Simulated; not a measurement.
## Two runs on CoW2B2

System: CoW2B2 (Immm, 5 atoms in the cell).
Method of run A: DFT, PBE, PAW, plane waves, scalar-relativistic, spin-polarised.

The structure derives from an entry of the Crystallography Open Database. Text and figures count atoms from 1; the logs count them from 0 in places.

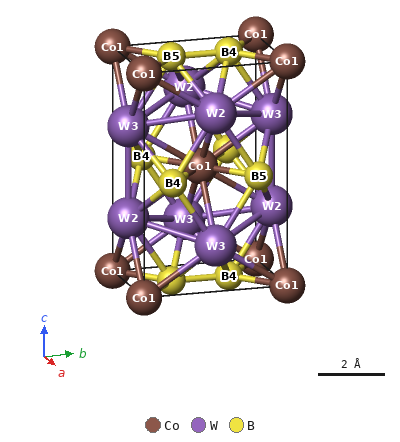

The input geometry (ball-and-stick view of the cell 2 times as large as that of the calculation, set on its symmetry axes, seen slightly off an axis; atoms are numbered from 1 in the order of the input). Near neighbours in the crystal (not all of them lie inside the picture): Co has 4 B at 2.10 Å and 8 W at 2.62 to 2.70 Å; W has 6 B at 2.34 to 2.50 Å, 4 Co at 2.62 to 2.70 Å and 5 W at 2.85 to 2.90 Å; B has 1 B at 1.83 Å, 2 Co at 2.10 Å and 6 W at 2.34 to 2.50 Å.

Input, run A:
```yaml
crystal:
  lattice:
    - [-1.5885, 2.282, 3.5375]
    - [1.5885, -2.282, 3.5375]
    - [1.5885, 2.282, -3.5375]
  atoms:
    - { symbol: Co, position: [0.0, 0.0, 0.0] }
    - { symbol: W, position: [0.295, 0.795, 0.5] }
    - { symbol: W, position: [0.705, 0.205, 0.5] }
    - { symbol: B, position: [0.7, 0.5, 0.2] }
    - { symbol: B, position: [0.3, 0.5, 0.8] }
magnetization:
  spin_polarized: true
  initial_magnetization: 0.0
  spin_locking: { lock_magnetization: hard }
hamiltonian:
  xc: pbe
  pseudopotentials: { kind: paw }
basis:
  ecutwfc: 420
kpoints:
  mp_grid: { grid: [6, 7, 8] }
scf:
  occupations: { method: gaussian, width: 0.1 }
  lower_state_search: "off"
  max_iter: 150
output:
  forces: true
  stress: true
```

Hardware: 2 threads of an Arm (aarch64) CPU, shared host.

Output, shortened to warnings, some set-up lines, iterations and results (run A):
```
Warning: crystal.symmetry: narrowed to the stabiliser of the k-point mesh — unitary ops 8 → 2; excluded 6 operations that carry a point of the 6×7×8 mesh (shift [0, 0, 0]) off the mesh (the run samples exactly the mesh kpoints.mp_grid names, as under crystal.symmetry.detect: false, and its converged state has the mesh's symmetry, not the crystal's; ε∞, the Born charges and the force constants of …
Warning: output.stress: scf.convergence.dr2_threshold = 1e-7 eV (the SCF's general default) is looser than the 5e-10 eV advised for a printed stress (1e-10 eV for each atom of the cell: 5). What an SCF threshold leaves in a stress goes as its square root, and in the free energy as the threshold itself, and one threshold admits the most on a small cell: of the crystals measured, under no hybrid …
Basis set: ecut = 420 eV, 997 PW (Γ), exchange–correlation on 64×64×64 points (8 copies of the dense FFT grid, shifted against one another)
Symmetry: 2 space group operations
k-points: 170 of 336
Initial density: superposition of atomic densities (chi_scale 0.1, normalization cell, long waves kept (reshape's long-wave potential 0.00 eV rms))
[...]
SCF iter   1: F=—  HF=-26218.336608 eV  |F-HF|=—  |Δ(HF+E_count)|=         —  Δρ=1.59e-1 (↑1.59e-1 ↓1.59e-1)  dr2=6.02e1  dr2_m=0.00e0  M=0.000 μB ∫|m|=0.000 μB  β_m=0.30  …
SCF iter   2: F=—  HF=-26212.329188 eV  |F-HF|=—  |Δ(HF+E_count)|=    6.01e0  Δρ=9.30e-2 (↑9.30e-2 ↓9.30e-2)  dr2=1.07e1  dr2_m=0.00e0  M=0.000 μB ∫|m|=0.000 μB  β_m=0.27  …
SCF iter   3: F=—  HF=-26211.042445 eV  |F-HF|=—  |Δ(HF+E_count)|=    1.29e0  Δρ=3.64e-2 (↑3.64e-2 ↓3.64e-2)  dr2=5.83e0  dr2_m=0.00e0  M=0.000 μB ∫|m|=0.000 μB  β_m=0.39  …
SCF iter   4: F=—  HF=-26210.016074 eV  |F-HF|=—  |Δ(HF+E_count)|=    1.03e0  Δρ=3.68e-2 (↑3.68e-2 ↓3.68e-2)  dr2=1.63e0  dr2_m=0.00e0  M=0.000 μB ∫|m|=0.000 μB  β_m=0.65  …
SCF iter   5: F=—  HF=-26210.036200 eV  |F-HF|=—  |Δ(HF+E_count)|=   2.01e-2  Δρ=3.40e-2 (↑3.40e-2 ↓3.40e-2)  dr2=1.56e0  dr2_m=0.00e0  M=0.000 μB ∫|m|=0.000 μB  β_m=0.79  …
SCF iter   6: F=—  HF=-26209.931106 eV  |F-HF|=—  |Δ(HF+E_count)|=   1.05e-1  Δρ=4.27e-3 (↑4.27e-3 ↓4.27e-3)  dr2=5.61e-2  dr2_m=0.00e0  M=0.000 μB ∫|m|=0.000 μB  β_m=0.89  …
SCF iter   7: F=—  HF=-26209.928629 eV  |F-HF|=—  |Δ(HF+E_count)|=   2.48e-3  Δρ=4.87e-3 (↑4.87e-3 ↓4.87e-3)  dr2=5.07e-2  dr2_m=0.00e0  M=0.000 μB ∫|m|=0.000 μB  β_m=0.95  …
SCF iter   8: F=—  HF=-26209.925468 eV  |F-HF|=—  |Δ(HF+E_count)|=   3.16e-3  Δρ=1.64e-3 (↑1.64e-3 ↓1.64e-3)  dr2=5.86e-3  dr2_m=0.00e0  M=0.000 μB ∫|m|=0.000 μB  β_m=0.84  …
SCF iter   9: F=—  HF=-26209.925100 eV  |F-HF|=—  |Δ(HF+E_count)|=   3.67e-4  Δρ=5.19e-4 (↑5.19e-4 ↓5.19e-4)  dr2=5.80e-4  dr2_m=0.00e0  M=0.000 μB ∫|m|=0.000 μB  β_m=0.85  …
SCF iter  10: F=—  HF=-26209.925068 eV  |F-HF|=—  |Δ(HF+E_count)|=   3.27e-5  Δρ=1.88e-5 (↑1.88e-5 ↓1.88e-5)  dr2=8.55e-7  dr2_m=0.00e0  M=0.000 μB ∫|m|=0.000 μB  β_m=0.88  …
SCF iter  11: F=—  HF=-26209.925057 eV  |F-HF|=—  |Δ(HF+E_count)|=   1.05e-5  Δρ=7.15e-6 (↑7.15e-6 ↓7.15e-6)  dr2=7.58e-8  dr2_m=0.00e0  M=0.000 μB ∫|m|=0.000 μB  β_m=0.92  …
SCF iter  12: F=-26209.925057 eV  HF=-26209.925057 eV  |F-HF|=2.02e-9  |Δ(HF+E_count)|=   1.24e-8  Δρ=1.13e-6 (↑1.13e-6 ↓1.13e-6)  dr2=2.43e-9  dr2_m=0.00e0  M=0.000 μB …
SCF 1 converged in 12 iterations: F = -26209.925057 eV  dr2 = 2.43e-9
SCF converged after 12 iterations
Stability checked in part: among states of this total moment the steps that led to this state did not find it unstable. No probe was made; neither looks for a lower state of another moment (fixed_total_moment; see scf.lower_state_search)
Magnetization: 0.0000 μB (25.5000 up, 25.5000 down)
Absolute magnetization: 0.0000 μB (∫|ρ↑−ρ↓|)
Spin contamination: 0.0000 ħ² per cell (⟨S²⟩ above its minimum at these occupations)
Per-site moments (μB) at R_I (Å): [(0.0, 0.8650746471773765), (0.0, 0.9638849405085442), (0.0, 0.9638849405085442), (0.0, 0.7530599999999998), (0.0, 0.7530599999999998)]
Free energy (F): -26209.925057 eV
Harris-Foulkes:  -26209.925057 eV  (|F-HF|=2.02e-9)
Internal energy: -26209.913087 eV  (E = F + TS)
E sigma→0 (E₀):  -26209.919072 eV
Entropy (-TS):   -0.011970 eV (-2.394 meV/atom)
Fermi energy:    21.262979 (↑ 21.262979, ↓ 21.262979) eV
--- Per-component energies (eV) ---
  E_band       = -332.671796
  E_kinetic    = 1460.560072
  E_local      = -4540.107036  (includes V_loc(G=0)·N_el)
  E_nonlocal   = 474.548779
  E_hartree    = 1891.013458
  E_xc         = -761.876787
  E_vxc        = -765.462043  (∫ρ·V_xc dr)
  E_paw        = -18797.032544  (= ΣΔE_a)
  E_vpaw       = -744.238232  (= ΣTr[D̂ρ^β])
  E_aug_tail   = -0.000071  (compensation charges beyond the density's cutoff)
  E_ewald      = -5937.018957
  E_smearing   = -0.011970  (= −TS)
  E_closure    = 0.000000  (closes the sum)
  Σ components = -26209.925057   (vs F -26209.925057, Δ=0.00e0)
--- Forces (eV/Å), atoms counted from 1 ---
  atom   1  Co     0.00000000     0.00000000     0.00000000
  atom   2  W      0.03225956    -0.03790370     0.65292370
  atom   3  W     -0.03225956     0.03790370    -0.65292370
  atom   4  B      0.00890545     0.32522140     0.01679110
  atom   5  B     -0.00890545    -0.32522140    -0.01679110
  max |Σ_I F_I| component: 0.00e0 eV/Å
--- Stress (GPa, compression-positive) ---
        2.444841       0.020324       0.077476
        0.020324       2.133991      -0.069189
        0.077476      -0.069190       2.711711
  P = ⅓ Tr σ = 2.4302 GPa (24.302 kbar)
```

For run B the input was changed thus:
```diff
-    - { symbol: Co, position: [0.0, 0.0, 0.0] }
-    - { symbol: W, position: [0.295, 0.795, 0.5] }
-    - { symbol: W, position: [0.705, 0.205, 0.5] }
+    - { symbol: Co, position: [0.0, 0.0, 0.0], spin: 0.228 }
+    - { symbol: W, position: [0.295, 0.795, 0.5], spin: 0.076 }
+    - { symbol: W, position: [0.705, 0.205, 0.5], spin: 0.076 }
-  initial_magnetization: 0.0
+  initial_magnetization: 0.38
```

Predict how the results change.

The total moment is fixed by the input in run A and run B, so the state need not be the lowest. With the same functional and potentials, run B lies 3.1 meV per atom higher. The net moment of the cell goes from 0.00 to 0.38 μB. The pressure goes from 2.43 to 2.59 GPa. The number of SCF iterations is the same.

Output, shortened to warnings, some set-up lines, iterations and results (run B):
```
Warning: crystal.symmetry: narrowed to the stabiliser of the k-point mesh — unitary ops 8 → 2; excluded 6 operations that carry a point of the 6×7×8 mesh (shift [0, 0, 0]) off the mesh (the run samples exactly the mesh kpoints.mp_grid names, as under crystal.symmetry.detect: false, and its converged state has the mesh's symmetry, not the crystal's; ε∞, the Born charges and the force constants of …
Warning: output.stress: scf.convergence.dr2_threshold = 1e-7 eV (the SCF's general default) is looser than the 5e-10 eV advised for a printed stress (1e-10 eV for each atom of the cell: 5). What an SCF threshold leaves in a stress goes as its square root, and in the free energy as the threshold itself, and one threshold admits the most on a small cell: of the crystals measured, under no hybrid …
Basis set: ecut = 420 eV, 997 PW (Γ), exchange–correlation on 64×64×64 points (8 copies of the dense FFT grid, shifted against one another)
Symmetry: 2 space group operations
k-points: 170 of 336
Initial density: superposition of atomic densities (chi_scale 0.1, normalization cell)
[...]
SCF iter   1: F=—  HF=-26212.858124 eV  |F-HF|=—  |Δ(HF+E_count)|=         —  Δρ=7.13e-2 (↑7.10e-2 ↓7.13e-2)  dr2=1.65e1  dr2_m=2.55e-3  M=0.380 μB ∫|m|=0.380 μB  β_m=0.30  …
SCF iter   2: F=—  HF=-26211.119056 eV  |F-HF|=—  |Δ(HF+E_count)|=    1.74e0  Δρ=6.42e-2 (↑5.91e-2 ↓6.42e-2)  dr2=5.79e0  dr2_m=5.98e-3  M=0.380 μB ∫|m|=0.382 μB  β_m=0.29  …
SCF iter   3: F=—  HF=-26210.482739 eV  |F-HF|=—  |Δ(HF+E_count)|=   6.36e-1  Δρ=3.09e-2 (↑3.09e-2 ↓2.96e-2)  dr2=3.25e0  dr2_m=1.24e-3  M=0.380 μB ∫|m|=0.382 μB  β_m=0.32  …
SCF iter   4: F=—  HF=-26209.913099 eV  |F-HF|=—  |Δ(HF+E_count)|=   5.70e-1  Δρ=9.71e-3 (↑7.45e-3 ↓9.71e-3)  dr2=8.51e-2  dr2_m=1.46e-3  M=0.380 μB ∫|m|=0.387 μB  β_m=0.66  …
SCF iter   5: F=—  HF=-26209.914414 eV  |F-HF|=—  |Δ(HF+E_count)|=   1.32e-3  Δρ=3.66e-3 (↑3.66e-3 ↓3.08e-3)  dr2=3.09e-2  dr2_m=2.61e-4  M=0.380 μB ∫|m|=0.390 μB  β_m=0.62  …
SCF iter   6: F=—  HF=-26209.911268 eV  |F-HF|=—  |Δ(HF+E_count)|=   3.15e-3  Δρ=3.87e-3 (↑3.87e-3 ↓3.22e-3)  dr2=2.68e-2  dr2_m=7.06e-5  M=0.380 μB ∫|m|=0.393 μB  β_m=0.81  …
SCF iter   7: F=—  HF=-26209.909302 eV  |F-HF|=—  |Δ(HF+E_count)|=   1.97e-3  Δρ=3.18e-4 (↑3.18e-4 ↓2.27e-4)  dr2=4.61e-5  dr2_m=2.62e-5  M=0.380 μB ∫|m|=0.395 μB  β_m=0.87  …
SCF iter   8: F=—  HF=-26209.909347 eV  |F-HF|=—  |Δ(HF+E_count)|=   4.50e-5  Δρ=6.15e-4 (↑3.76e-4 ↓6.15e-4)  dr2=4.06e-4  dr2_m=6.77e-6  M=0.380 μB ∫|m|=0.396 μB  β_m=0.87  …
SCF iter   9: F=—  HF=-26209.909328 eV  |F-HF|=—  |Δ(HF+E_count)|=   1.92e-5  Δρ=2.52e-4 (↑2.52e-4 ↓2.29e-4)  dr2=9.40e-5  dr2_m=8.77e-8  M=0.380 μB ∫|m|=0.396 μB  β_m=0.93  …
SCF iter  10: F=—  HF=-26209.909323 eV  |F-HF|=—  |Δ(HF+E_count)|=   4.78e-6  Δρ=6.07e-5 (↑6.07e-5 ↓4.31e-5)  dr2=4.13e-6  dr2_m=3.78e-8  M=0.380 μB ∫|m|=0.396 μB  β_m=0.89  …
SCF iter  11: F=-26209.909323 eV  HF=-26209.909323 eV  |F-HF|=5.18e-9  |Δ(HF+E_count)|=   2.53e-7  Δρ=5.45e-6 (↑5.45e-6 ↓2.46e-6)  dr2=1.66e-8  dr2_m=2.31e-9  M=0.380 μB …
SCF iter  12: F=-26209.909323 eV  HF=-26209.909323 eV  |F-HF|=2.48e-9  |Δ(HF+E_count)|=   1.06e-9  Δρ=1.83e-6 (↑1.83e-6 ↓1.22e-6)  dr2=3.79e-9  dr2_m=6.84e-11  M=0.380 μB …
SCF 1 converged in 12 iterations: F = -26209.909323 eV  dr2 = 3.79e-9
SCF converged after 12 iterations
Stability checked in part: among states of this total moment the steps that led to this state did not find it unstable. No probe was made; neither looks for a lower state of another moment (fixed_total_moment; see scf.lower_state_search)
Magnetization: 0.3800 μB (25.6900 up, 25.3100 down)
Absolute magnetization: 0.3962 μB (∫|ρ↑−ρ↓|, with the PAW one-centre terms)
Spin contamination: 0.0026 ħ² per cell (⟨S²⟩ above its minimum at these occupations)
Per-site moments (μB) at R_I (Å): [(0.24853674324272537, 0.8650746471773765), (0.037501735332657396, 0.9638849405085442), (0.03750173533265748, 0.9638849405085442), (0.00020651855278035794, 0.7530599999999998), (0.0002065185527803698, 0.7530599999999998)]
Free energy (F): -26209.909323 eV
Harris-Foulkes:  -26209.909323 eV  (|F-HF|=2.48e-9)
Internal energy: -26209.896923 eV  (E = F + TS)
E sigma→0 (E₀):  -26209.903123 eV
Entropy (-TS):   -0.012400 eV (-2.480 meV/atom)
Fermi energy:    21.256676 (↑ 21.337250, ↓ 21.176102) eV
--- Per-component energies (eV) ---
  E_band       = -332.729196
  E_kinetic    = 1460.549861
  E_local      = -4540.023614  (includes V_loc(G=0)·N_el)
  E_nonlocal   = 474.582227
  E_hartree    = 1890.930499
  E_xc         = -761.876770
  E_vxc        = -765.461289  (∫ρ·V_xc dr)
  E_paw        = -18797.040098  (= ΣΔE_a)
  E_vpaw       = -744.233163  (= ΣTr[D̂ρ^β])
  E_aug_tail   = -0.000071  (compensation charges beyond the density's cutoff)
  E_ewald      = -5937.018957
  E_smearing   = -0.012400  (= −TS)
  E_closure    = 0.000000  (closes the sum)
  Σ components = -26209.909323   (vs F -26209.909323, Δ=0.00e0)
--- Forces (eV/Å), atoms counted from 1 ---
  atom   1  Co     0.00000000     0.00000000     0.00000000
  atom   2  W      0.00099974    -0.02112857     0.64706920
  atom   3  W     -0.00099974     0.02112857    -0.64706920
  atom   4  B      0.00125235     0.32373300     0.01389127
  atom   5  B     -0.00125235    -0.32373300    -0.01389127
  max |Σ_I F_I| component: 0.00e0 eV/Å
--- Stress (GPa, compression-positive) ---
        2.675421       0.013926       0.010573
        0.013926       2.107024      -0.027506
        0.010573      -0.027506       2.993986
  P = ⅓ Tr σ = 2.5921 GPa (25.921 kbar)
```

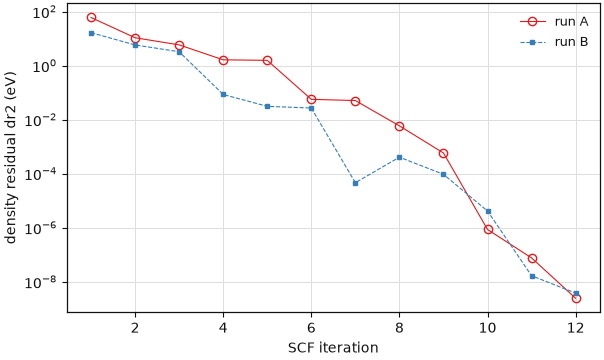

Convergence of the two runs: density residual dr2 against the SCF iteration. Run A takes 12 iterations in all, and run B takes 12.

The two runs side by side:

```csv
quantity,run A,run B
outcome,converged,converged
free energy per atom (eV),−5241.9850,−5241.9819
"energy per atom, smearing taken to zero (eV)",−5241.9838,−5241.9806
net moment of the cell (μB),0.00,0.38
absolute moment of the cell (μB),0.00,0.40
pressure (GPa),2.43,2.59
largest force (eV/Å),0.655,0.647
SCF iterations,12,12
irreducible k-points,170,170
plane waves at Γ,997,997
wall time (shared host),11 s,19 s
```

For both runs: Warnings: the SCF threshold is looser than advised for the printed stress; the k-point mesh lowers the symmetry that the run can use. Spin–orbit coupling is left out, which matters for W.
